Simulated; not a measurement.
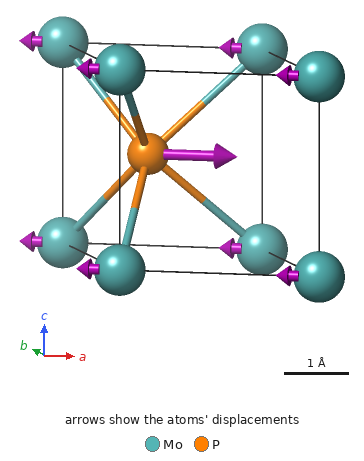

One vibrational mode of a crystal of MoP relaxed at 1 GPa at the zone centre. Displacements are drawn as purple arrows; their common scale and sign are arbitrary. Style: ball-and-stick. Shown: the cell of the calculation, slightly off an axis.

The calculation used DFT PBE, scalar-relativistic, plane waves, PAW.

Input file:
```yaml
crystal:
  lattice:
    - [3.2382983965, 0.0, 0.0]
    - [-1.6191491982, 2.8044486764, 0.0]
    - [0.0, 0.0, 3.1900540678]
  atoms:
    - { symbol: Mo, position: [0.0, 0.0, 0.0] }
    - { symbol: P, position: [0.3333333333, 0.6666666667, 0.5] }
basis:
  ecutwfc: 420
kpoints:
  mp_grid: { grid: [18, 18, 14] }
hamiltonian:
  xc: pbe
scf:
  occupations: { method: fermi_dirac, width: 0.15 }
output:
  eigenvalues: true
phonons:
  method: dfpt
  eigenvectors: true
```

Command:
```bash
dft run input.yaml --threads 1 --pin off --max-ram 3072MiB --backend cpu --events-out ev --progress --plain --runs-dir out
```

The frequencies depend somewhat on the k-mesh and the smearing.

> What mode is this, and where does it lie in the spectrum?

This is the E′ mode (doubly degenerate; one member of the set is drawn) at 400 cm⁻¹, the highest optical level, infrared- and Raman-active by symmetry. The P sublattice moves against the Mo sublattice, along a; the kinetic energy is shared as P 76 %, Mo 24 %. In this calculation the crystal has no gap, so free carriers would screen its infrared response.

Time and hardware: the PBE phonon run behind this took 86 s on one thread of Intel Xeon Platinum 8488C (Sapphire Rapids), with a peak memory of 1.2 GiB. The host was shared with other jobs. The program was a development build.
